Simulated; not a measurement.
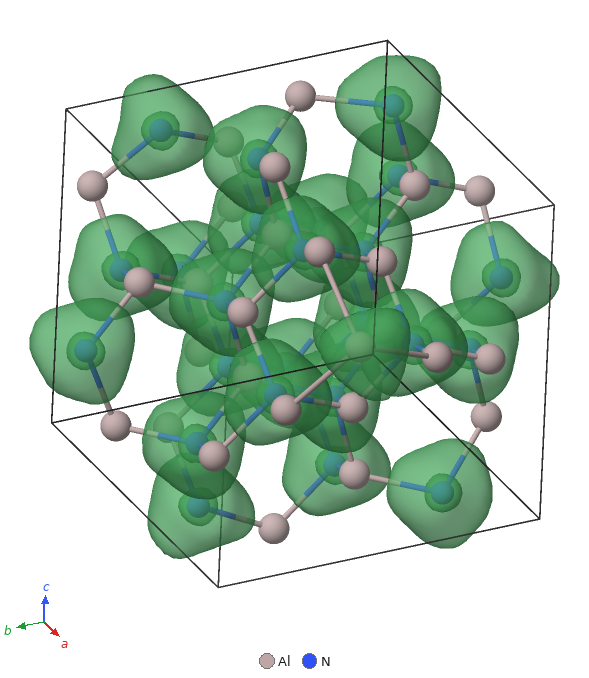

Figure 1: Al₂₅N₂₄ (cell charge +1, with a compensating background) (cell with a defect). Isosurface of the electron localisation function at 0.65 (green), seen at an oblique angle. Only the valence region is drawn (cores and ρ < 0.01 e/Å³ removed). Sticks mark near contacts.

Theory: DFT PBE, scalar-relativistic, plane waves, PAW.

Core electrons are frozen (PAW), and the valence fields are smoothed inside the atomic spheres.

### Where are the electrons localised?

The surface consists of 24 regions on N in which the atom's valence shell and bonds are merged and one pocket between the atoms, centred on no nucleus (multi-centre or interstitial), counted in one cell of 49 atoms. Any copies at cell faces, edges or corners count once. Profiles from the grid: Al–N (1.83 Å): the ELF peaks at about 0.90 in the valence shell of N, 0.8 Å from its nucleus, and is about 0.85 at the midpoint. Al–Al (2.38 Å): the ELF peaks at about 0.80 between the atoms.

Timing: a run of the PBE relaxation behind this (49 atoms in its input) took 53 s of wall time on 4 threads of Arm Neoverse V2, with a peak memory of 1 GiB. The host was shared, so the time is rough. The program was a development build.
